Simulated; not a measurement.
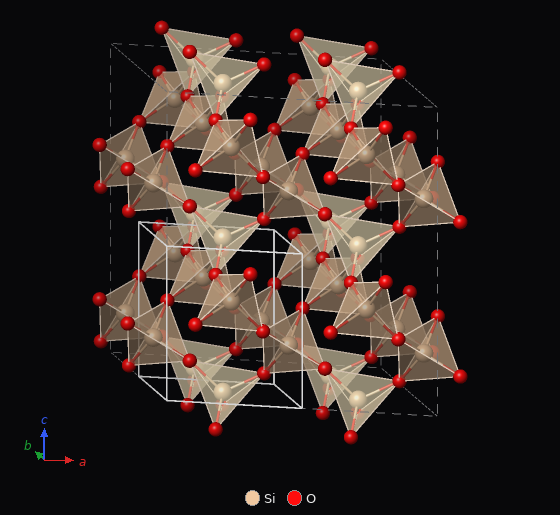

Polyhedra are drawn about Si (bonds: O–Si below 1.8 Å); other atoms are plain spheres.

System SiO₂ (space group P3_221, No. 154); source of the atomic positions: coordinates from a relaxation with the program, DFT, PBE, plane waves, PAW.

What figure surrounds each Si atom, and what does it share with the other drawn polyhedra?

Si: SiO4 tetrahedron, sharing corners with four neighbours.

How do these polyhedra hang together as a whole?

They form a three-dimensional framework of corner-sharing tetrahedra.

Give the Qⁿ label of each tetrahedral site (n: corners shared with another such tetrahedron).

Qⁿ labels: Si Q⁴.

How far apart are the centres of linked polyhedra?

Centre to centre across a shared corner: 3.12 Å.

Run time: the PBE relaxation behind this (9 atoms in its input) took 14 s of wall time on 4 threads of Intel Xeon Platinum 8488C (Sapphire Rapids), with a peak memory of 0.44 GiB. The host was shared, and the program was a development build.
